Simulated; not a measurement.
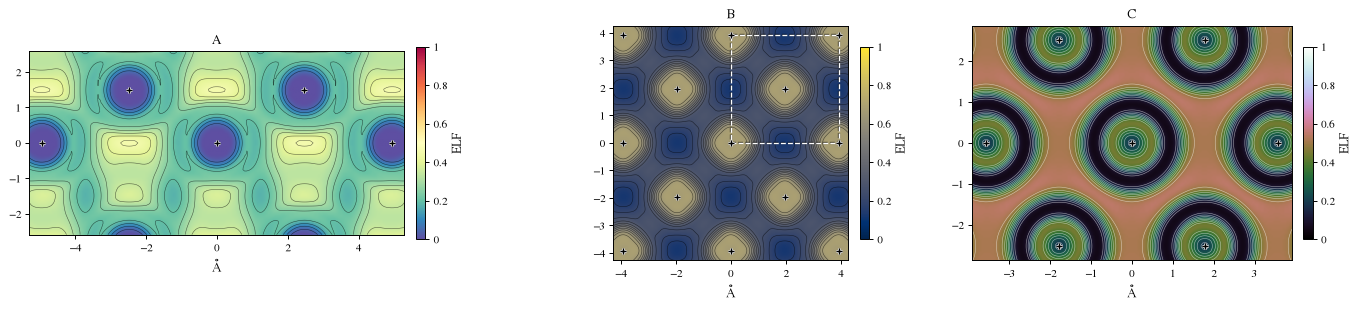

The electron localisation function of 3 systems, each on a plane through atoms (crosses mark nuclei in the plane).

The calculation used an electronic-structure code, DFT LDA, scalar-relativistic, plane waves, PAW.

System 1: Pt, the (010) plane of the conventional cell. Space group Fm-3m; computed pressure about −5 GPa in this cell.

System 2: Zn, the (110) plane of the conventional cell. Space group P6₃/mmc; changed on purpose from its base cell (strain -0.0300 x Voigt [1, 1, 0, 0, 0, 0], atoms carried along); computed pressure about −4 GPa in this cell.

System 3: Mg, the (011) plane of the conventional cell. Space group Im-3m; a cell that goes back to a database of computed crystals (as listed there, or changed since), not necessarily the ambient phase.

```
Mg
1.0
     2.51922   -2.51922    0.00000
     2.51922    2.51922    0.00000
     0.00000    0.00000    3.56218
Mg
2
Direct
  0.00000 0.00000 0.00000
  0.50000 0.50000 0.50000
```

Which map belongs to which system?

Answer. Panel A is system 2, Zn: the plane holds Zn. Zn–Zn (2.89 Å): the ELF is about 0.25 at the midpoint: no localised pair shows between them. Panel B is system 1, Pt: the plane holds Pt. Pt–Pt (2.77 Å): the ELF is about 0.30 at the midpoint (no localised pair shows between them). Panel C is system 3, Mg: the plane holds Mg. Mg–Mg (3.09 Å): the ELF reaches about 0.55 near the midpoint.

Run times: 3 timed runs behind this (LDA single point) took 6.1 to 16 s of wall time each, on one thread (processor not recorded). Launch command: `dft run input.yaml --threads 1 --pin off --max-ram 1228MiB --backend cpu --events-out ev --progress --plain --runs-dir out`. The program was a development build.
